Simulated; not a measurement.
# Run report: P, geometry relaxation (part 1 of 3)

- system: P (slab, 12 atoms in the cell)
- method: DFT PBE+D3(BJ), scalar-relativistic, plane waves, PAW, no spin polarisation

The structure derives from an entry of the Crystallography Open Database. Figures and captions count atoms from 1; the log counts them from 0 in places.

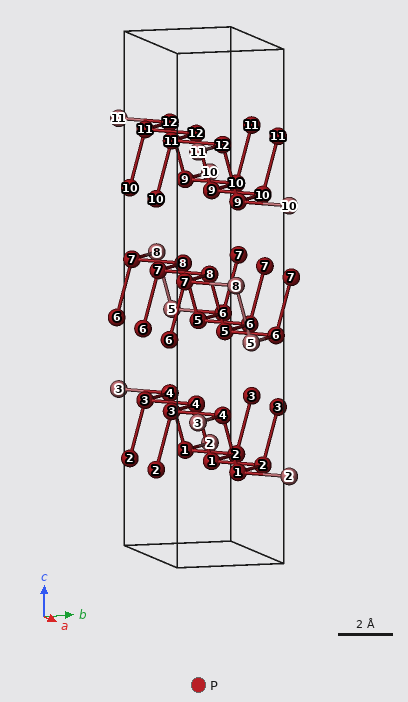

Fig. 1: The starting structure (ball-and-stick view of the 2 × 1 repeat of the cell, with the vacuum cut short, seen slightly off an axis; neighbours outside the cell are drawn fainter; atoms are numbered from 1 in the order of the input). Near neighbours in the crystal (not all of them lie inside the picture): P has 3 P at 2.23 to 2.25 Å.

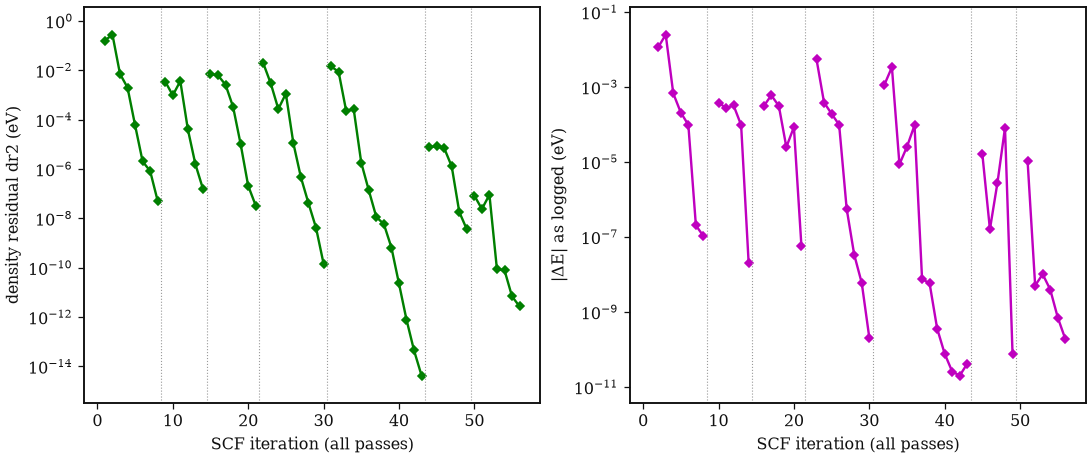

Fig. 2: Convergence of the self-consistent field: density residual dr2 and size of the energy change against the SCF iteration. The dotted lines part the SCF passes of the relaxation: geometry steps, rejected trials and re-solves on a re-selected basis. The 7 passes take 6 to 13 iterations each, 56 in all.

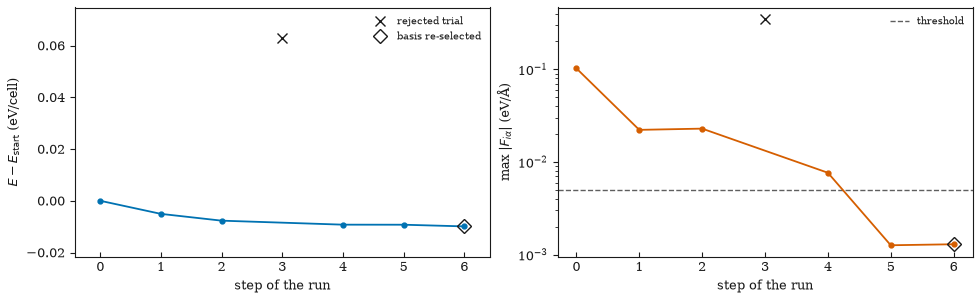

Fig. 3: Progress of the relaxation, step by step (the first geometry is step 0 here and step 1 in the log).

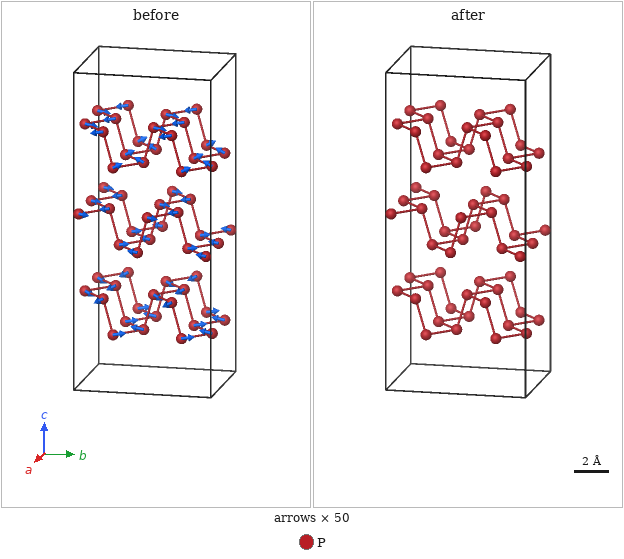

Fig. 4: Before (left) and after (right) the relaxation, at one scale (ball-and-stick view of the 2 × 2 repeat of the cell, with the vacuum cut short, seen slightly off an axis). The blue arrows give the displacements (without the part carried along by the change of the cell), magnified 50 times. Over 5 geometry steps the energy falls by 9.3 meV per cell of the calculation. The largest force component goes from 0.1 to 0.0013 eV/Å. The line search rejected the trial step at point 3 (counted from 0) and went back. The largest moves relative to the cell, 0.017 Å, are those of P1, P2, P11 and P12. In the plane the drawn cell goes a 6.646 → 6.621 Å (−0.4 %), b 8.330 → 8.483 Å (+1.8 %). Distances before and after: P11–P12 2.227 → 2.219 Å, P5–P8 2.250 → 2.257 Å. A last SCF at the same geometry on a re-selected plane-wave basis shifts the energy by −0.6 meV per cell of the calculation. (Atoms are counted from 1 in the order of the input.)

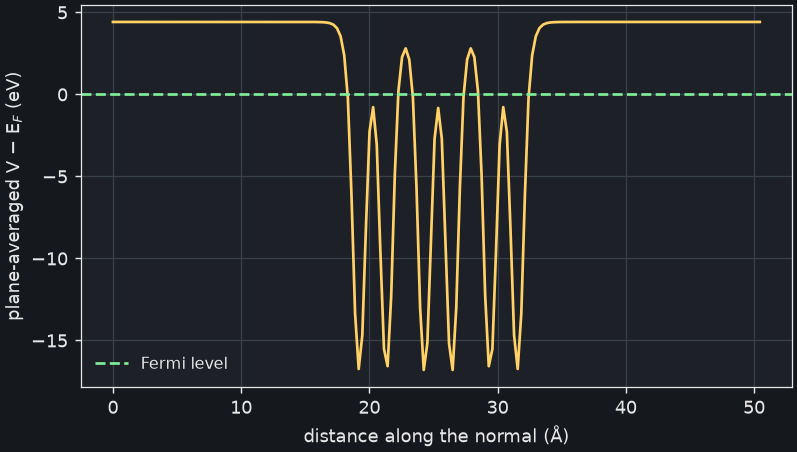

Fig. 5: Plane average of the electrostatic potential energy of an electron across the cell, from the Fermi level. The vacuum level lies 4.42 eV above the Fermi level.

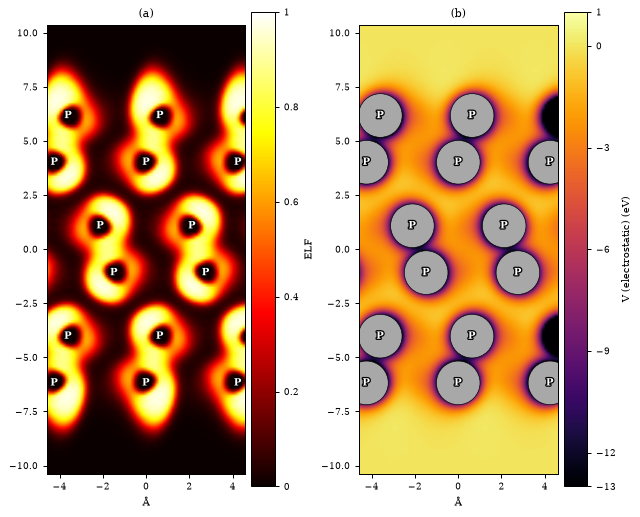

Fig. 6: (a) ELF; (b) electrostatic potential energy of an electron on the (100) plane of the calculation cell, a cut from vacuum to vacuum. Grey discs, where drawn, cover atomic cores. The plane passes through P nuclei. In a PAW calculation such maps are meaningful between the atoms, not at the nuclei.

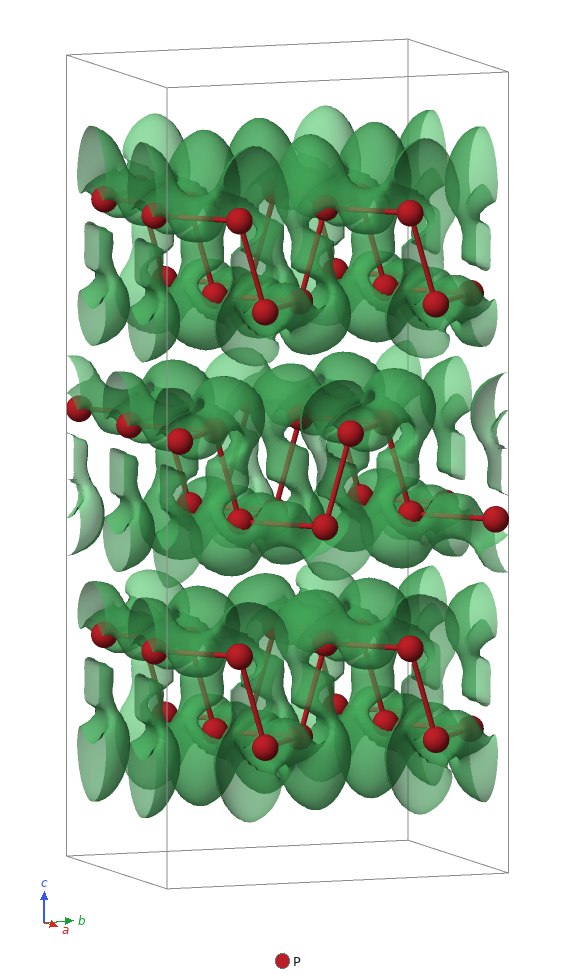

Fig. 7: Isosurface of the electron localisation function at 0.75 (green), seen slightly off an axis. Core shells and regions of very low density are left out. Sticks mark near contacts. Counts are for one cell; the picture repeats the cell along the surface.

These pictures come from the run below.

The input:
```yaml
crystal:
  lattice:
    - [3.3228294168, 0.0, 0.0]
    - [0.0, 4.1648374686, 0.0]
    - [0.0, 0.0, 50.7267830404]
  atoms:
    - { symbol: P, position: [0.0, 0.5718894433, 0.3781374377] }
    - { symbol: P, position: [0.5, 0.9281105567, 0.3781374377] }
    - { symbol: P, position: [0.5, 0.0718894433, 0.4208927202] }
    - { symbol: P, position: [0.0, 0.4281105567, 0.4208927202] }
    - { symbol: P, position: [0.5, 0.5718894433, 0.4786223587] }
    - { symbol: P, position: [0.0, 0.9281105567, 0.4786223587] }
    - { symbol: P, position: [0.0, 0.0718894433, 0.5213776413] }
    - { symbol: P, position: [0.5, 0.4281105567, 0.5213776413] }
    - { symbol: P, position: [0.0, 0.5718894433, 0.5791072798] }
    - { symbol: P, position: [0.5, 0.9281105567, 0.5791072798] }
    - { symbol: P, position: [0.5, 0.0718894433, 0.6218625623] }
    - { symbol: P, position: [0.0, 0.4281105567, 0.6218625623] }
  periodic: [true, true, false]
basis:
  ecutwfc: 420
kpoints:
  mp_grid: { grid: [10, 8, 1] }
hamiltonian:
  xc: pbe
  dispersion: d3bj
scf:
  occupations: { method: gaussian, width: 0.01 }
output:
  forces: true
  stress: true
  eigenvalues: true
  write_density: true
  write_potential: true
  elf: true
  volumetric_format: npy
relax:
  adjacent_minimum: "off"
  f_tol: 0.005
  max_steps: 80
  cell: { stress_2d_tol: 0.02 }
```

Run as:
```bash
dft run input.yaml --threads 2 --pin off --max-ram 5120MiB --backend cpu --events-out ev --progress --plain --runs-dir out
```

Output:
```
Engine: dft, x86_64-unknown-linux-gnu
Pseudopotentials: kind: paw
Pseudopotential: P, paw, valence charge 5, recommended cutoff 420 eV (normal), P.paw
Functional definition: PBE
  parameter kappa = 0.804
  parameter beta = 0.06672455060314922
  exchange = pbe_x(kappa = kappa, mu = beta*pi^2/3)
  correlation = pbe_c(beta = beta)
Crystal: 12 atoms, lattice volume = 702.010 Å³
Basis set: ecut = 420 eV, 13655 PW (Γ), exchange–correlation on 48×60×720 points (8 copies of the dense FFT grid, shifted against one another)
Bands: 42, of which v1, the nominal top of the filled ones, is band 30 counted from 1 (29 counted from 0)
Symmetry: 8 space group operations
Space group: Pmna (ITA 53), of the structure as read, at distance tolerance 8.9e-5 Å
k-points: 30 of 80
Non-local potential: P, projectors of the file, l = 0: 2, l = 1: 2, l = 2: 2
PAW form: soft (Blöchl's): semilocal exchange-correlation on the pseudo side does not see the compensation charge
PAW one-centre angular grid: P, 110 points (default); XC on 64 Gauss nodes
Initial density: superposition of atomic densities (neutral atoms: chi_scale 0, normalization atom), corrected by the library's trained network
Initial wavefunctions: pseudopotential atomic-orbital guess
Functional: x = pbe(κ = 0.804, μ = 0.2195149727645171), c = pbe(β = 0.06672455060314922)
SCF iter   1: F=—  HF=-9071.898175 eV  |F-HF|=—  |Δ(HF+E_count)|=         —  Δρ=1.66e-3  dr2=1.60e-1  ethr=1.77e-3  ⟨swp⟩=13.1  Hψ=9907  notcnv=0  defer=14
preconditioner: auto → Resta (q_TF=auto, 1.811 Å⁻¹)  ε∞=2.5  [insulator: Δε(μ)=0.197 eV  Ē_g=8.996 eV  σ=0.010 eV  W_gap=1.00  n_scr=62 (ndim 8)  ℏωp=10.9 eV  f_vac=0.673  D(μ)=0.00/eV (n_scr^D=0)  ε∞_Penn≈2.5  vacuum switching on, ρ_ref=5.9e-3 e/Å³]
SCF iter   2: F=—  HF=-9071.909574 eV  |F-HF|=—  |Δ(HF+E_count)|=   1.14e-2  Δρ=1.77e-3  dr2=2.77e-1  ethr=2.67e-4  ⟨swp⟩=4.2  Hψ=2449  notcnv=0  defer=155
SCF iter   3: F=—  HF=-9071.884812 eV  |F-HF|=—  |Δ(HF+E_count)|=   2.48e-2  Δρ=8.53e-4  dr2=7.09e-3  ethr=2.67e-4  ⟨swp⟩=3.0  Hψ=1700  notcnv=0  defer=155
SCF iter   4: F=—  HF=-9071.885484 eV  |F-HF|=—  |Δ(HF+E_count)|=   6.72e-4  Δρ=2.06e-4  dr2=1.98e-3  ethr=1.18e-5  ⟨swp⟩=4.5  Hψ=3113  notcnv=0  defer=162
SCF iter   5: F=—  HF=-9071.885277 eV  |F-HF|=—  |Δ(HF+E_count)|=   2.07e-4  Δρ=6.28e-5  dr2=5.91e-5  ethr=3.30e-6  ⟨swp⟩=2.6  Hψ=1722  notcnv=0  defer=162
SCF iter   6: F=—  HF=-9071.885374 eV  |F-HF|=—  |Δ(HF+E_count)|=   9.74e-5  Δρ=1.34e-5  dr2=2.02e-6  ethr=9.86e-8  ⟨swp⟩=3.2  Hψ=2784  notcnv=0  defer=162
SCF iter   7: F=—  HF=-9071.885375 eV  |F-HF|=—  |Δ(HF+E_count)|=   2.03e-7  Δρ=4.56e-6  dr2=8.18e-7  ethr=3.37e-9  ⟨swp⟩=3.0  Hψ=2498  notcnv=0  defer=162
SCF iter   8: F=-9071.885374 eV  HF=-9071.885374 eV  |F-HF|=4.07e-8  |Δ(HF+E_count)|=   1.05e-7  Δρ=1.15e-6  dr2=5.02e-8  ethr=1.67e-10  ⟨swp⟩=24.6  Hψ=16217  notcnv=0
SCF 1 converged in 8 iterations: F = -9071.885374 eV  dr2 = 5.02e-8
  greatest PAW one-centre occupation: 0.812 electrons in one spin orbital (limit 2), on the P atom at site 7 (counted from 0), in its partial waves of l = 0
relax step   1: F+E_penalty+E_count = -9071.88537438 eV  Δ(F+E_penalty+E_count) = +0.000e0 eV  max|allowed force component| = 1.024e-1 eV/Å  Δτ_max = 0.0000 Å  P = +0.475 N/m  Ω = 702.010 Å³  fix = [c, alpha, beta]  reactions: c +0.000 N/m  (8 SCF iters, dr2 threshold 1.00e-7 eV, accepted)
Crystal: 12 atoms, lattice volume = 707.907 Å³
Basis set: ecut = 420 eV, 13761 PW (Γ), exchange–correlation on 48×60×720 points (8 copies of the dense FFT grid, shifted against one another)
Initial density: handed on by an earlier stage of this run
Initial wavefunctions: those handed on with the density
iter 1 solved again at ethr=6.00e-6 eV; its pass at ethr=3.10e-3 eV (dr2=3.60e-3 eV) is discarded
SCF iter   1: F=—  HF=-9071.890773 eV  |F-HF|=—  |Δ(HF+E_count)|=         —  Δρ=8.90e-4  dr2=3.47e-3  ethr=6.00e-6  ⟨swp⟩=6.2  Hψ=8440  notcnv=0  defer=19
preconditioner: auto → Resta (q_TF=auto, 1.808 Å⁻¹)  ε∞=2.4  [insulator: Δε(μ)=0.062 eV  Ē_g=8.983 eV  σ=0.010 eV  W_gap=1.00  n_scr=62 (ndim 8)  ℏωp=10.8 eV  f_vac=0.672  D(μ)=0.00/eV (n_scr^D=0)  ε∞_Penn≈2.4  vacuum switching on, ρ_ref=5.9e-3 e/Å³]
SCF iter   2: F=—  HF=-9071.890389 eV  |F-HF|=—  |Δ(HF+E_count)|=   3.84e-4  Δρ=4.48e-4  dr2=9.62e-4  ethr=5.78e-6  ⟨swp⟩=3.1  Hψ=1834  notcnv=0  defer=7
SCF iter   3: F=—  HF=-9071.890662 eV  |F-HF|=—  |Δ(HF+E_count)|=   2.73e-4  Δρ=2.03e-4  dr2=3.62e-3  ethr=1.60e-6  ⟨swp⟩=5.2  Hψ=3219  notcnv=0  defer=11  recentre
SCF iter   4: F=—  HF=-9071.890340 eV  |F-HF|=—  |Δ(HF+E_count)|=   3.21e-4  Δρ=4.33e-5  dr2=4.03e-5  ethr=1.60e-6  ⟨swp⟩=5.0  Hψ=2552  notcnv=0  defer=10
SCF iter   5: F=—  HF=-9071.890436 eV  |F-HF|=—  |Δ(HF+E_count)|=   9.62e-5  Δρ=1.33e-5  dr2=1.55e-6  ethr=6.71e-8  ⟨swp⟩=3.3  Hψ=2550  notcnv=0  defer=1
SCF iter   6: F=-9071.890436 eV  HF=-9071.890436 eV  |F-HF|=9.27e-8  |Δ(HF+E_count)|=   1.99e-8  Δρ=2.79e-6  dr2=1.57e-7  ethr=1.09e-9  ⟨swp⟩=23.7  Hψ=16699  notcnv=0
SCF 2 converged in 6 iterations: F = -9071.890436 eV  dr2 = 1.57e-7
relax step   2: F+E_penalty+E_count = -9071.89043636 eV  Δ(F+E_penalty+E_count) = -5.062e-3 eV  max|allowed force component| = 2.221e-2 eV/Å  Δτ_max = 0.0232 Å  P = -0.173 N/m  Ω = 707.907 Å³  energy of the carried Pulay correction = -2.745e-4 eV  fix = [c, alpha, beta]  reactions: c +0.000 N/m  (6 SCF iters, dr2 threshold 6.55e-7 eV, accepted)
Crystal: 12 atoms, lattice volume = 711.301 Å³
Basis set: ecut = 420 eV, 13805 PW (Γ), exchange–correlation on 48×60×720 points (8 copies of the dense FFT grid, shifted against one another)
iter 1 solved again at ethr=1.16e-5 eV; its pass at ethr=3.10e-3 eV (dr2=6.94e-3 eV) is discarded
SCF iter   1: F=—  HF=-9071.893603 eV  |F-HF|=—  |Δ(HF+E_count)|=         —  Δρ=1.27e-3  dr2=7.08e-3  ethr=1.16e-5  ⟨swp⟩=5.6  Hψ=8524  notcnv=0  defer=19
preconditioner: auto → LDOS  [insulator: Δε(μ)=0.031 eV  Ē_g=8.973 eV  σ=0.010 eV  W_gap=0.97  n_scr=62 (ndim 8)  ℏωp=10.8 eV  f_vac=0.670  D(μ)=0.53/eV (n_scr^D=4)  ε∞_Penn≈2.4  β→1.0]
SCF iter   2: F=—  HF=-9071.893909 eV  |F-HF|=—  |Δ(HF+E_count)|=   3.06e-4  Δρ=3.67e-4  dr2=6.18e-3  ethr=1.16e-5  ⟨swp⟩=4.5  Hψ=2905  notcnv=0  defer=10
SCF iter   3: F=—  HF=-9071.893309 eV  |F-HF|=—  |Δ(HF+E_count)|=   5.99e-4  Δρ=2.12e-4  dr2=2.58e-3  ethr=1.03e-5  ⟨swp⟩=5.3  Hψ=3454  notcnv=0  defer=5
SCF iter   4: F=—  HF=-9071.892997 eV  |F-HF|=—  |Δ(HF+E_count)|=   3.12e-4  Δρ=8.97e-5  dr2=3.27e-4  ethr=4.30e-6  ⟨swp⟩=3.1  Hψ=1878  notcnv=0  defer=2
SCF iter   5: F=—  HF=-9071.892973 eV  |F-HF|=—  |Δ(HF+E_count)|=   2.48e-5  Δρ=1.73e-5  dr2=1.02e-5  ethr=5.46e-7  ⟨swp⟩=2.9  Hψ=2281  notcnv=0  defer=1
SCF iter   6: F=—  HF=-9071.893058 eV  |F-HF|=—  |Δ(HF+E_count)|=   8.50e-5  Δρ=3.87e-6  dr2=2.08e-7  ethr=4.31e-10  ⟨swp⟩=21.9  Hψ=18226  notcnv=0
SCF iter   7: F=-9071.893058 eV  HF=-9071.893058 eV  |F-HF|=1.56e-9  |Δ(HF+E_count)|=   5.63e-8  Δρ=1.37e-6  dr2=3.28e-8  ethr=3.47e-10  ⟨swp⟩=11.5  Hψ=12036  notcnv=0
SCF 3 converged in 7 iterations: F = -9071.893058 eV  dr2 = 3.28e-8
relax step   3: F+E_penalty+E_count = -9071.89305776 eV  Δ(F+E_penalty+E_count) = -2.621e-3 eV  max|allowed force component| = 2.291e-2 eV/Å  Δτ_max = 0.0307 Å  P = -0.329 N/m  Ω = 711.301 Å³  energy of the carried Pulay correction = -4.315e-4 eV  fix = [c, alpha, beta]  reactions: c +0.000 N/m  (7 SCF iters, dr2 threshold 2.59e-7 eV, accepted)
Crystal: 12 atoms, lattice volume = 703.965 Å³
Basis set: ecut = 420 eV, 13693 PW (Γ), exchange–correlation on 48×60×720 points (8 copies of the dense FFT grid, shifted against one another)
iter 1 solved again at ethr=3.10e-5 eV; its pass at ethr=3.10e-3 eV (dr2=1.86e-2 eV) is discarded
SCF iter   1: F=—  HF=-9071.828094 eV  |F-HF|=—  |Δ(HF+E_count)|=         —  Δρ=1.45e-3  dr2=1.93e-2  ethr=3.10e-5  ⟨swp⟩=5.8  Hψ=8965  notcnv=0  defer=11
preconditioner: auto → Resta (q_TF=auto, 1.810 Å⁻¹)  ε∞=2.5  [insulator: Δε(μ)=0.098 eV  Ē_g=8.996 eV  σ=0.010 eV  W_gap=1.00  n_scr=62 (ndim 8)  ℏωp=10.8 eV  f_vac=0.670  D(μ)=0.00/eV (n_scr^D=0)  ε∞_Penn≈2.5  vacuum switching on, ρ_ref=5.9e-3 e/Å³]
SCF iter   2: F=—  HF=-9071.822630 eV  |F-HF|=—  |Δ(HF+E_count)|=   5.46e-3  Δρ=6.57e-4  dr2=2.90e-3  ethr=3.10e-5  ⟨swp⟩=3.8  Hψ=2431  notcnv=0  defer=9
SCF iter   3: F=—  HF=-9071.822245 eV  |F-HF|=—  |Δ(HF+E_count)|=   3.84e-4  Δρ=1.49e-4  dr2=2.68e-4  ethr=4.84e-6  ⟨swp⟩=4.5  Hψ=3307  notcnv=0  defer=16
SCF iter   4: F=—  HF=-9071.822437 eV  |F-HF|=—  |Δ(HF+E_count)|=   1.92e-4  Δρ=9.82e-5  dr2=1.12e-3  ethr=4.47e-7  ⟨swp⟩=4.1  Hψ=3062  notcnv=0  defer=17
SCF iter   5: F=—  HF=-9071.822340 eV  |F-HF|=—  |Δ(HF+E_count)|=   9.78e-5  Δρ=1.67e-5  dr2=1.08e-5  ethr=4.47e-7  ⟨swp⟩=2.8  Hψ=1716  notcnv=0  defer=17
SCF iter   6: F=—  HF=-9071.822339 eV  |F-HF|=—  |Δ(HF+E_count)|=   5.62e-7  Δρ=5.60e-6  dr2=4.51e-7  ethr=1.80e-8  ⟨swp⟩=3.3  Hψ=2597  notcnv=0  defer=13
iter 7 did not close the SCF: its close was put off until two iterations running show no level that it waits for move by more than its bar (scf_convergence_deferred on its scf_iter line)
SCF iter   7: F=-9071.822339 eV  HF=-9071.822339 eV  |F-HF|=1.06e-8  |Δ(HF+E_count)|=   3.35e-8  Δρ=2.01e-6  dr2=4.06e-8  ethr=4.56e-10  ⟨swp⟩=24.2  Hψ=16096  notcnv=0
iter 8 did not close the SCF: its close was put off until two iterations running show no level that it waits for move by more than its bar (scf_convergence_deferred on its scf_iter line)
SCF iter   8: F=-9071.822339 eV  HF=-9071.822339 eV  |F-HF|=1.62e-9  |Δ(HF+E_count)|=   5.90e-9  Δρ=6.21e-7  dr2=4.13e-9  ethr=6.76e-11  ⟨swp⟩=10.0  Hψ=10096  notcnv=0
SCF iter   9: F=-9071.822339 eV  HF=-9071.822339 eV  |F-HF|=2.91e-11  |Δ(HF+E_count)|=  2.07e-10  Δρ=1.28e-7  dr2=1.45e-10  ethr=6.88e-12  ⟨swp⟩=9.2  Hψ=10215  notcnv=0
SCF 4 converged in 9 iterations: F = -9071.822339 eV  dr2 = 1.45e-10
  greatest PAW one-centre occupation: 0.813 electrons in one spin orbital (limit 2), on the P atom at site 7 (counted from 0), in its partial waves of l = 0
relax step   4: F+E_penalty+E_count = -9071.82233918 eV  Δ(F+E_penalty+E_count) = +7.072e-2 eV  max|allowed force component| = 3.505e-1 eV/Å  Δτ_max = 0.0166 Å  P = +1.884 N/m  Ω = 703.965 Å³  energy of the carried Pulay correction = -9.124e-5 eV  fix = [c, alpha, beta]  (9 SCF iters, dr2 threshold 2.74e-7 eV, rejected (line search))
Crystal: 12 atoms, lattice volume = 712.246 Å³
Basis set: ecut = 420 eV, 13833 PW (Γ), exchange–correlation on 48×60×720 points (8 copies of the dense FFT grid, shifted against one another)
iter 1 solved again at ethr=2.46e-5 eV; its pass at ethr=3.10e-3 eV (dr2=1.48e-2 eV) is discarded
```

Time and hardware: a run of the PBE+D3(BJ) cell relaxation behind this (12 atoms in its input) took 12 min of wall time on 2 threads of AMD EPYC (Zen 3), with a peak memory of 1.3 GiB. The host was shared, and the program was a development build.
